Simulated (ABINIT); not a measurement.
**Run report: Li$_{3}$ClO, geometry relaxation (part 3 of 3)**

Li$_{3}$ClO (Pm-3m, 5 atoms in the cell); Kohn-Sham DFT of a periodic cell, PBEsol, PseudoDojo NC SR PBEsol v0.4.1 standard, no spin polarisation (ABINIT 10.8.3); cutoff 1142.88 eV, 5×5×5 k-mesh, fermi-dirac of 0.05 eV. The structure derives from a Materials Project entry.

Geometry of the input (Å; fractional positions):
```
3.9083  0.0000  0.0000
0.0000  3.9083  0.0000
0.0000  0.0000  3.9083
Cl 0.0000  0.0000  0.0000
O  0.5000  0.5000  0.5000
Li 0.5000  0.5000  0.0000
Li 0.5000  0.0000  0.5000
Li 0.0000  0.5000  0.5000
```

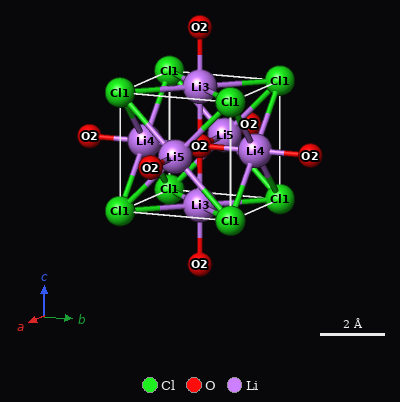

Fig. 1: The geometry at step 2 of the log (ball-and-stick view of the cell of the calculation, seen at an oblique angle; bonded neighbours outside the cell are drawn too; atoms are numbered from 1 in the order of the input).

Output, continued
```
--- !ResultsGS
iteration_state: {dtset: 1, itime: 4, icycle: 1, }
comment   : Summary of ground state results
lattice_vectors:
- [  7.2525901,   0.0000000,   0.0000000, ]
- [  0.0000000,   7.2525901,   0.0000000, ]
- [  0.0000000,   0.0000000,   7.2525901, ]
lattice_lengths: [   7.25259,    7.25259,    7.25259, ]
lattice_angles: [ 90.000,  90.000,  90.000, ] # degrees, (23, 13, 12)
lattice_volume:   3.8148670E+02
convergence: {deltae: -2.984E-12, res2:  5.370E-13, residm:  1.527E-06, diffor: null, }
etotal    :  -5.45636940E+01
entropy   :   0.00000000E+00
fermie    :   1.58502863E-01
cartesian_stress_tensor: # hartree/bohr^3
- [  3.44070854E-07,   0.00000000E+00,   0.00000000E+00, ]
- [  0.00000000E+00,   3.44070854E-07,   0.00000000E+00, ]
- [  0.00000000E+00,   0.00000000E+00,   3.44070854E-07, ]
pressure_GPa:  -1.0123E-02
xred      :
- [  0.0000E+00,   0.0000E+00,   0.0000E+00, Cl]
- [  5.0000E-01,   5.0000E-01,   5.0000E-01,  O]
- [  5.0000E-01,   5.0000E-01,   0.0000E+00, Li]
- [  5.0000E-01,   0.0000E+00,   5.0000E-01, Li]
- [  0.0000E+00,   5.0000E-01,   5.0000E-01, Li]
cartesian_forces: # hartree/bohr
- [ -0.00000000E+00,  -0.00000000E+00,  -0.00000000E+00, ]
- [ -0.00000000E+00,  -0.00000000E+00,  -0.00000000E+00, ]
- [ -0.00000000E+00,  -0.00000000E+00,  -0.00000000E+00, ]
- [ -0.00000000E+00,  -0.00000000E+00,  -0.00000000E+00, ]
- [ -0.00000000E+00,  -0.00000000E+00,  -0.00000000E+00, ]
force_length_stats: {min:   0.00000000E+00, max:   0.00000000E+00, mean:   0.00000000E+00, }
...

 Integrated electronic density in atomic spheres:
 ------------------------------------------------
 Atom  Sphere_radius  Integrated_density
    1        2.00000          5.09302692
    2        2.00000          6.21348954
    3        2.00000          2.35383308
    4        2.00000          2.35383308
    5        2.00000          2.35383308

---OUTPUT-----------------------------------------------------------------------

 Cartesian coordinates (xcart) [bohr]
  0.00000000000000E+00  0.00000000000000E+00  0.00000000000000E+00
  3.62629506280731E+00  3.62629506280731E+00  3.62629506280731E+00
  3.62629506280731E+00  3.62629506280731E+00  0.00000000000000E+00
  3.62629506280731E+00  0.00000000000000E+00  3.62629506280731E+00
  0.00000000000000E+00  3.62629506280731E+00  3.62629506280731E+00
 Reduced coordinates (xred)
  0.00000000000000E+00  0.00000000000000E+00  0.00000000000000E+00
  5.00000000000000E-01  5.00000000000000E-01  5.00000000000000E-01
  5.00000000000000E-01  5.00000000000000E-01  0.00000000000000E+00
  5.00000000000000E-01  0.00000000000000E+00  5.00000000000000E-01
  0.00000000000000E+00  5.00000000000000E-01  5.00000000000000E-01
 Cartesian forces (fcart) [Ha/bohr]; max,rms= 0.00000E+00 0.00000E+00 (free atoms)
 -0.00000000000000E+00 -0.00000000000000E+00 -0.00000000000000E+00
 -0.00000000000000E+00 -0.00000000000000E+00 -0.00000000000000E+00
 -0.00000000000000E+00 -0.00000000000000E+00 -0.00000000000000E+00
 -0.00000000000000E+00 -0.00000000000000E+00 -0.00000000000000E+00
 -0.00000000000000E+00 -0.00000000000000E+00 -0.00000000000000E+00
 Gradient of E wrt nuclear positions in reduced coordinates (gred)
  0.00000000000000E+00  0.00000000000000E+00  0.00000000000000E+00
  0.00000000000000E+00  0.00000000000000E+00  0.00000000000000E+00
  0.00000000000000E+00  0.00000000000000E+00  0.00000000000000E+00
  0.00000000000000E+00  0.00000000000000E+00  0.00000000000000E+00
  0.00000000000000E+00  0.00000000000000E+00  0.00000000000000E+00
 Scale of Primitive Cell (acell) [bohr]
  7.25259012561463E+00  7.25259012561463E+00  7.25259012561462E+00
 Real space primitive translations (rprimd) [bohr]
  7.25259012561463E+00  0.00000000000000E+00  0.00000000000000E+00
  0.00000000000000E+00  7.25259012561463E+00  0.00000000000000E+00
  0.00000000000000E+00  0.00000000000000E+00  7.25259012561462E+00
 Unitary Cell Volume (ucvol) [Bohr^3]=  3.81486701365561E+02
 Angles (23,13,12)= [degrees]
  9.00000000000000E+01  9.00000000000000E+01  9.00000000000000E+01
 Lengths [Bohr]
  7.25259012561463E+00  7.25259012561463E+00  7.25259012561462E+00
 Stress tensor in cartesian coordinates (strten) [Ha/bohr^3]
  3.44070853862052E-07  0.00000000000000E+00  0.00000000000000E+00
  0.00000000000000E+00  3.44070853861185E-07  0.00000000000000E+00
  0.00000000000000E+00  0.00000000000000E+00  3.44070853865956E-07
 Total energy (etotal) [Ha]= -5.45636940218489E+01

 Difference of energy with previous step (new-old):
           Absolute (Ha)=-3.96090E-06
           Relative     =-7.25923E-08

--- Iteration: ( 5/50) Internal Cycle: (1/1)
--------------------------------------------------------------------------------

---SELF-CONSISTENT-FIELD CONVERGENCE--------------------------------------------

--- !BeginCycle
iteration_state: {dtset: 1, itime: 5, icycle: 1, }
solver: {iscf: 7, nstep: 80, nline: 4, wfoptalg: 0, }
tolerances: {tolvrs: 1.00E-12, }
...

     iter   Etot(hartree)      deltaE(h)  residm     vres2
 ETOT  1  -54.563693340936    -5.456E+01 1.015E-06 5.185E-03
 ETOT  2  -54.563692789464     5.515E-07 5.379E-07 6.305E-03
 ETOT  3  -54.563694014950    -1.225E-06 4.905E-07 1.824E-04
 ETOT  4  -54.563694033351    -1.840E-08 3.757E-07 3.526E-06
 ETOT  5  -54.563694033750    -3.991E-10 3.278E-07 2.921E-07
 ETOT  6  -54.563694033768    -1.810E-11 2.380E-07 1.255E-09
 ETOT  7  -54.563694033773    -5.251E-12 2.073E-07 4.662E-11
 ETOT  8  -54.563694033769     3.844E-12 1.501E-07 7.251E-14

 At SCF step    8       vres2   =  7.25E-14 < tolvrs=  1.00E-12 =>converged.

 Cartesian components of stress tensor (hartree/bohr^3)
  sigma(1 1)=  4.32920531E-10  sigma(3 2)=  0.00000000E+00
  sigma(2 2)=  4.32920529E-10  sigma(3 1)=  0.00000000E+00
  sigma(3 3)=  4.32920536E-10  sigma(2 1)=  0.00000000E+00

--- !ResultsGS
iteration_state: {dtset: 1, itime: 5, icycle: 1, }
comment   : Summary of ground state results
lattice_vectors:
- [  7.2521539,   0.0000000,   0.0000000, ]
- [  0.0000000,   7.2521539,   0.0000000, ]
- [  0.0000000,   0.0000000,   7.2521539, ]
lattice_lengths: [   7.25215,    7.25215,    7.25215, ]
lattice_angles: [ 90.000,  90.000,  90.000, ] # degrees, (23, 13, 12)
lattice_volume:   3.8141786E+02
convergence: {deltae:  3.844E-12, res2:  7.251E-14, residm:  1.501E-07, diffor: null, }
etotal    :  -5.45636940E+01
entropy   :   0.00000000E+00
fermie    :   1.58561158E-01
cartesian_stress_tensor: # hartree/bohr^3
- [  4.32920531E-10,   0.00000000E+00,   0.00000000E+00, ]
- [  0.00000000E+00,   4.32920529E-10,   0.00000000E+00, ]
- [  0.00000000E+00,   0.00000000E+00,   4.32920536E-10, ]
pressure_GPa:  -1.2737E-05
xred      :
- [  0.0000E+00,   0.0000E+00,   0.0000E+00, Cl]
- [  5.0000E-01,   5.0000E-01,   5.0000E-01,  O]
- [  5.0000E-01,   5.0000E-01,   0.0000E+00, Li]
- [  5.0000E-01,   0.0000E+00,   5.0000E-01, Li]
- [  0.0000E+00,   5.0000E-01,   5.0000E-01, Li]
cartesian_forces: # hartree/bohr
- [ -0.00000000E+00,  -0.00000000E+00,  -0.00000000E+00, ]
- [ -0.00000000E+00,  -0.00000000E+00,  -0.00000000E+00, ]
- [ -0.00000000E+00,  -0.00000000E+00,  -0.00000000E+00, ]
- [ -0.00000000E+00,  -0.00000000E+00,  -0.00000000E+00, ]
- [ -0.00000000E+00,  -0.00000000E+00,  -0.00000000E+00, ]
force_length_stats: {min:   0.00000000E+00, max:   0.00000000E+00, mean:   0.00000000E+00, }
...

 Integrated electronic density in atomic spheres:
 ------------------------------------------------
 Atom  Sphere_radius  Integrated_density
    1        2.00000          5.09266390
    2        2.00000          6.21334782
    3        2.00000          2.35386096
    4        2.00000          2.35386096
    5        2.00000          2.35386096

---OUTPUT-----------------------------------------------------------------------

 Cartesian coordinates (xcart) [bohr]
  0.00000000000000E+00  0.00000000000000E+00  0.00000000000000E+00
  3.62607692640406E+00  3.62607692640406E+00  3.62607692640406E+00
  3.62607692640406E+00  3.62607692640406E+00  0.00000000000000E+00
  3.62607692640406E+00  0.00000000000000E+00  3.62607692640406E+00
  0.00000000000000E+00  3.62607692640406E+00  3.62607692640406E+00
 Reduced coordinates (xred)
  0.00000000000000E+00  0.00000000000000E+00  0.00000000000000E+00
  5.00000000000000E-01  5.00000000000000E-01  5.00000000000000E-01
  5.00000000000000E-01  5.00000000000000E-01  0.00000000000000E+00
  5.00000000000000E-01  0.00000000000000E+00  5.00000000000000E-01
  0.00000000000000E+00  5.00000000000000E-01  5.00000000000000E-01
 Cartesian forces (fcart) [Ha/bohr]; max,rms= 0.00000E+00 0.00000E+00 (free atoms)
 -0.00000000000000E+00 -0.00000000000000E+00 -0.00000000000000E+00
 -0.00000000000000E+00 -0.00000000000000E+00 -0.00000000000000E+00
 -0.00000000000000E+00 -0.00000000000000E+00 -0.00000000000000E+00
 -0.00000000000000E+00 -0.00000000000000E+00 -0.00000000000000E+00
 -0.00000000000000E+00 -0.00000000000000E+00 -0.00000000000000E+00
 Gradient of E wrt nuclear positions in reduced coordinates (gred)
  0.00000000000000E+00  0.00000000000000E+00  0.00000000000000E+00
  0.00000000000000E+00  0.00000000000000E+00  0.00000000000000E+00
  0.00000000000000E+00  0.00000000000000E+00  0.00000000000000E+00
  0.00000000000000E+00  0.00000000000000E+00  0.00000000000000E+00
  0.00000000000000E+00  0.00000000000000E+00  0.00000000000000E+00
 Scale of Primitive Cell (acell) [bohr]
  7.25215385280812E+00  7.25215385280812E+00  7.25215385280811E+00
 Real space primitive translations (rprimd) [bohr]
  7.25215385280812E+00  0.00000000000000E+00  0.00000000000000E+00
  0.00000000000000E+00  7.25215385280812E+00  0.00000000000000E+00
  0.00000000000000E+00  0.00000000000000E+00  7.25215385280811E+00
 Unitary Cell Volume (ucvol) [Bohr^3]=  3.81417861574704E+02
 Angles (23,13,12)= [degrees]
  9.00000000000000E+01  9.00000000000000E+01  9.00000000000000E+01
 Lengths [Bohr]
  7.25215385280812E+00  7.25215385280812E+00  7.25215385280811E+00
 Stress tensor in cartesian coordinates (strten) [Ha/bohr^3]
  4.32920531021064E-10  0.00000000000000E+00  0.00000000000000E+00
  0.00000000000000E+00  4.32920529286340E-10  0.00000000000000E+00
  0.00000000000000E+00  0.00000000000000E+00  4.32920535791553E-10
 Total energy (etotal) [Ha]= -5.45636940337692E+01

 Difference of energy with previous step (new-old):
           Absolute (Ha)=-1.19202E-08
           Relative     =-2.18464E-10

 At Broyd/MD step   5, gradients are converged :
  max grad (force/stress) = 4.3292E-08 < tolmxf= 2.0000E-05 ha/bohr (free atoms)

================================================================================

 ----iterations are completed or convergence reached----

 Mean square residual over all n,k,spin=   10.010E-10; max=  15.015E-08
 reduced coordinates (array xred) for    5 atoms
       0.000000000000      0.000000000000      0.000000000000
       0.500000000000      0.500000000000      0.500000000000
       0.500000000000      0.500000000000      0.000000000000
       0.500000000000      0.000000000000      0.500000000000
       0.000000000000      0.500000000000      0.500000000000
 rms dE/dt=  0.0000E+00; max dE/dt=  0.0000E+00; dE/dt below (all hartree)
    1       0.000000000000      0.000000000000      0.000000000000
    2       0.000000000000      0.000000000000      0.000000000000
    3       0.000000000000      0.000000000000      0.000000000000
    4       0.000000000000      0.000000000000      0.000000000000
    5       0.000000000000      0.000000000000      0.000000000000

 cartesian coordinates (angstrom) at end:
    1      0.00000000000000     0.00000000000000     0.00000000000000
    2      1.91883727313246     1.91883727313246     1.91883727313246
    3      1.91883727313246     1.91883727313246     0.00000000000000
    4      1.91883727313246     0.00000000000000     1.91883727313246
    5      0.00000000000000     1.91883727313246     1.91883727313246

 cartesian forces (hartree/bohr) at end:
    1     -0.00000000000000    -0.00000000000000    -0.00000000000000
    2     -0.00000000000000    -0.00000000000000    -0.00000000000000
    3     -0.00000000000000    -0.00000000000000    -0.00000000000000
    4     -0.00000000000000    -0.00000000000000    -0.00000000000000
    5     -0.00000000000000    -0.00000000000000    -0.00000000000000
 frms,max,avg= 0.0000000E+00 0.0000000E+00   0.000E+00  0.000E+00  0.000E+00 h/b

 cartesian forces (eV/Angstrom) at end:
    1     -0.00000000000000    -0.00000000000000    -0.00000000000000
    2     -0.00000000000000    -0.00000000000000    -0.00000000000000
    3     -0.00000000000000    -0.00000000000000    -0.00000000000000
    4     -0.00000000000000    -0.00000000000000    -0.00000000000000
    5     -0.00000000000000    -0.00000000000000    -0.00000000000000
 frms,max,avg= 0.0000000E+00 0.0000000E+00   0.000E+00  0.000E+00  0.000E+00 e/A
 length scales=  7.252153852808  7.252153852808  7.252153852808 bohr
              =  3.837674546265  3.837674546265  3.837674546265 angstroms
 Fermi (or HOMO) energy (hartree) =   0.15856   Average Vxc (hartree)=  -0.34952
 Eigenvalues (hartree) for nkpt=  10  k points:
 kpt#   1, nband= 15, wtk=  0.00800, kpt=  0.0000  0.0000  0.0000 (reduced coord)
  -1.51100   -1.50787   -1.50787   -0.49678   -0.46124   -0.05442   -0.05442   -0.05442
   0.04034    0.04034    0.04034    0.24238    0.31348    0.31348    0.50144
      occupation numbers for kpt#   1
   2.00000    2.00000    2.00000    2.00000    2.00000    2.00000    2.00000    2.00000
   2.00000    2.00000    2.00000    0.00000    0.00000    0.00000    0.00000
 prteigrs : prtvol=0 or 1, do not print more k-points.

--- !EnergyTerms
iteration_state     : {dtset: 1, itime: 5, icycle: 1, }
comment             : Components of total free energy in Hartree
kinetic             :  3.24010098459053E+01
hartree             :  1.17861323490789E+01
xc                  : -1.36345725580336E+01
Ewald energy        : -3.44969586933078E+01
psp_core            :  1.32723785640828E+00
local_psp           : -3.80390478816543E+01
non_local_psp       : -1.39074949521658E+01
internal            : -5.45636940337692E+01
'-kT*entropy'       :  1.72280082527982E-15
total_energy        : -5.45636940337692E+01
total_energy_eV     : -1.48475375336042E+03
band_energy         : -1.11239816036516E+01
...

 Cartesian components of stress tensor (hartree/bohr^3)
  sigma(1 1)=  4.32920531E-10  sigma(3 2)=  0.00000000E+00
  sigma(2 2)=  4.32920529E-10  sigma(3 1)=  0.00000000E+00
  sigma(3 3)=  4.32920536E-10  sigma(2 1)=  0.00000000E+00

-Cartesian components of stress tensor (GPa)         [Pressure= -1.2737E-05 GPa]
- sigma(1 1)=  1.27369618E-05  sigma(3 2)=  0.00000000E+00
- sigma(2 2)=  1.27369617E-05  sigma(3 1)=  0.00000000E+00
- sigma(3 3)=  1.27369619E-05  sigma(2 1)=  0.00000000E+00

== END DATASET(S) ==============================================================
================================================================================

 -outvars: echo values of variables after computation  --------
            acell      7.2521538528E+00  7.2521538528E+00  7.2521538528E+00 Bohr
           etotal     -5.4563694034E+01
            fcart     -0.0000000000E+00 -0.0000000000E+00 -0.0000000000E+00
                      -0.0000000000E+00 -0.0000000000E+00 -0.0000000000E+00
                      -0.0000000000E+00 -0.0000000000E+00 -0.0000000000E+00
                      -0.0000000000E+00 -0.0000000000E+00 -0.0000000000E+00
                      -0.0000000000E+00 -0.0000000000E+00 -0.0000000000E+00
           strten      4.3292053102E-10  4.3292052929E-10  4.3292053579E-10
                       0.0000000000E+00  0.0000000000E+00  0.0000000000E+00
           xangst      0.0000000000E+00  0.0000000000E+00  0.0000000000E+00
                       1.9188372731E+00  1.9188372731E+00  1.9188372731E+00
                       1.9188372731E+00  1.9188372731E+00  0.0000000000E+00
                       1.9188372731E+00  0.0000000000E+00  1.9188372731E+00
                       0.0000000000E+00  1.9188372731E+00  1.9188372731E+00
             xred      0.0000000000E+00  0.0000000000E+00  0.0000000000E+00
                       5.0000000000E-01  5.0000000000E-01  5.0000000000E-01
                       5.0000000000E-01  5.0000000000E-01  0.0000000000E+00
                       5.0000000000E-01  0.0000000000E+00  5.0000000000E-01
                       0.0000000000E+00  5.0000000000E-01  5.0000000000E-01
 Calculation completed.
```

Trajectory as extended XYZ (Å, eV, eV/Å), 5 frames, from step=0 to step=4
```
5
Lattice="3.9083 0.0000 0.0000 0.0000 3.9083 0.0000 0.0000 0.0000 3.9083" Properties=species:S:1:pos:R:3:forces:R:3 step=0 energy=-1484.72525
Cl    0.0000    0.0000    0.0000    0.0000   0.0000   0.0000
O     1.9542    1.9542    1.9542    0.0000   0.0000   0.0000
Li    1.9542    1.9542    0.0000    0.0000   0.0000   0.0000
Li    1.9542    0.0000    1.9542    0.0000   0.0000   0.0000
Li    0.0000    1.9542    1.9542    0.0000   0.0000   0.0000
5
Lattice="3.8974 0.0000 0.0000 0.0000 3.8974 0.0000 0.0000 0.0000 3.8974" Properties=species:S:1:pos:R:3:forces:R:3 step=1 energy=-1484.73321
Cl    0.0000    0.0000    0.0000    0.0000   0.0000   0.0000
O     1.9487    1.9487    1.9487    0.0000   0.0000   0.0000
Li    1.9487    1.9487    0.0000    0.0000   0.0000   0.0000
Li    1.9487    0.0000    1.9487    0.0000   0.0000   0.0000
Li    0.0000    1.9487    1.9487    0.0000   0.0000   0.0000
5
Lattice="3.8334 0.0000 0.0000 0.0000 3.8334 0.0000 0.0000 0.0000 3.8334" Properties=species:S:1:pos:R:3:forces:R:3 step=2 energy=-1484.75365
Cl    0.0000    0.0000    0.0000    0.0000   0.0000   0.0000
O     1.9167    1.9167    1.9167    0.0000   0.0000   0.0000
Li    1.9167    1.9167    0.0000    0.0000   0.0000   0.0000
Li    1.9167    0.0000    1.9167    0.0000   0.0000   0.0000
Li    0.0000    1.9167    1.9167    0.0000   0.0000   0.0000
5
Lattice="3.8379 0.0000 0.0000 0.0000 3.8379 0.0000 0.0000 0.0000 3.8379" Properties=species:S:1:pos:R:3:forces:R:3 step=3 energy=-1484.75375
Cl    0.0000    0.0000    0.0000    0.0000   0.0000   0.0000
O     1.9190    1.9190    1.9190    0.0000   0.0000   0.0000
Li    1.9190    1.9190    0.0000    0.0000   0.0000   0.0000
Li    1.9190    0.0000    1.9190    0.0000   0.0000   0.0000
Li    0.0000    1.9190    1.9190    0.0000   0.0000   0.0000
5
Lattice="3.8377 0.0000 0.0000 0.0000 3.8377 0.0000 0.0000 0.0000 3.8377" Properties=species:S:1:pos:R:3:forces:R:3 step=4 energy=-1484.75375
Cl    0.0000    0.0000    0.0000    0.0000   0.0000   0.0000
O     1.9188    1.9188    1.9188    0.0000   0.0000   0.0000
Li    1.9188    1.9188    0.0000    0.0000   0.0000   0.0000
Li    1.9188    0.0000    1.9188    0.0000   0.0000   0.0000
Li    0.0000    1.9188    1.9188    0.0000   0.0000   0.0000
```

Results in brief

```tsv
quantity	value
outcome	converged
space group (tolerance 0.01 Å)	Pm-3m (221)
electrons treated	22
free energy	−1484.7538 eV
Fermi energy	4.315 eV
gap on the k-point mesh	5.01 eV
pressure	0.00 GPa
final volume	56.52 Å³
largest force (length of the vector) at the end	under 0.001 eV/Å
final cell	a = 3.838 Å, b = 3.838 Å, c = 3.838 Å, α = 90.00°, β = 90.00°, γ = 90.00°
hardware	1 thread of AMD EPYC (Zen 5), 32 GiB of memory available, shared host
wall time	70 s
peak memory	0.11 GiB
```
